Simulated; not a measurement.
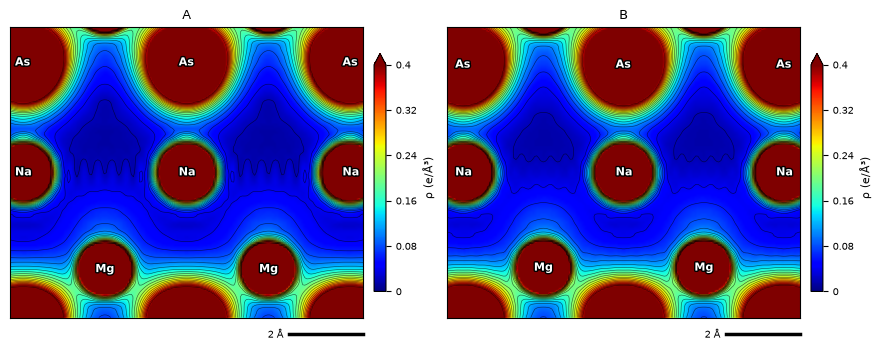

NaMgAs. The valence pseudo-density of two cells that differ in size and shape, on the (100) plane of each (indices in the axes of the calculation cell), at one length scale and on one colour scale: A has 23.2 Å³ an atom and B 22.0.

All numbers below come from DFT PBE, scalar-relativistic, plane waves, PAW.

In a PAW calculation such maps are meaningful between the atoms, not at the nuclei.

The larger cell:

```yaml
crystal:
  lattice:
    - [4.41700, 0.00000, 0.00000]
    - [0.00000, 4.41700, 0.00000]
    - [0.00000, 0.00000, 7.13000]
  atoms:
    - { symbol: Na, position: [0.50000, 0.00000, 0.63391] }
    - { symbol: Na, position: [0.00000, 0.50000, 0.36609] }
    - { symbol: Mg, position: [0.00000, 0.00000, 0.00000] }
    - { symbol: Mg, position: [0.50000, 0.50000, 0.00000] }
    - { symbol: As, position: [0.50000, 0.00000, 0.21801] }
    - { symbol: As, position: [0.00000, 0.50000, 0.78199] }
```

The smaller cell: a = 4.329 Å, b = 4.329 Å, c = 7.043 Å, α = 90.00°, β = 90.00°, γ = 90.00°.

What changes from the larger cell to the smaller?

From the larger cell to the smaller, Na–As goes from 2.97 to 2.91 Å, and the density at its midpoint from 0.15 to 0.16 e/Å³; the pressure goes from 0.3 to 2.3 GPa; the Kohn–Sham gap goes from 1.00 eV to 1.2 eV.

Wall time of the runs with 6 atoms in the input: PBE fixed-volume relaxation, 38 s; PBE relaxation, 38 s. They ran on one thread of Arm Neoverse V1. Launch command: `dft run input.yaml --threads 1 --pin off --max-ram 2560MiB --backend cpu --events-out ev --progress --plain --runs-dir out`. This isn't a like-for-like benchmark. The hosts were shared with other jobs. The program was a development build.
